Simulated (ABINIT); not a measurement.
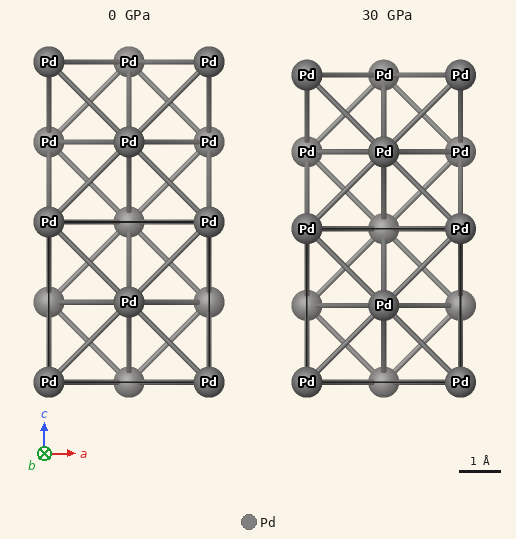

Solid Pd (set up in Fm-3m), relaxed (cell and atoms) at several target pressures. The picture shows the first and the last member. Style: ball-and-stick. Shown: the conventional cell (4 times the calculation's cell), repeated 1 × 1 × 2 with one cell outlined, along the b axis. Lengths and directions refer to the drawn axes.

Computed with ABINIT 10.8.3: PBE, JTH PAW PBE v2.0. Settings: plane-wave cutoff 598.7 eV; k-point mesh 12 × 12 × 12; occupations fermi-dirac; smearing width 0.05 eV; no spin polarisation.

| pressure (GPa) | volume (Å³/atom) | a (Å) |
| --- | --- | --- |
| 0 | 15.289 | 3.940 |
| 5 | 14.874 | 3.904 |
| 10 | 14.523 | 3.873 |
| 20 | ? | ? |
| 30 | 13.476 | 3.778 |

Q: One row is withheld. What does the calculation give there?

A: Murnaghan's form V = V₀(1 + B′P/B₀)^(−1/B′), with V₀ = 15.289 Å³ from the row at zero pressure, fits the other rows with B₀ = 170 GPa and B′ = 5.03 (largest miss 0.002 Å³). At 20 GPa it gives 15.289 × (1 + 5.03 × 20/170)^(−1/5.03) = 13.939 Å³ per atom. The calculation gives 13.941 Å³/atom (a = 3.821 Å). The estimate is 0.002 Å³/atom too low. From the first member to the last: Pd–Pd 2.786 → 2.671 Å.

The whole series:

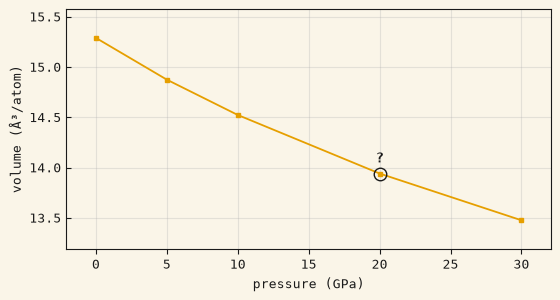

Whether another phase lies lower wasn't checked.

Cost: 5 timed runs behind this (PBE cell relaxation) needed 68 s to 2.1 min of wall time each (median 85 s), on one thread of Arm Neoverse V1. Launch command: `abinit run.abi > log 2>&1`. The hosts were shared, so the times are rough.
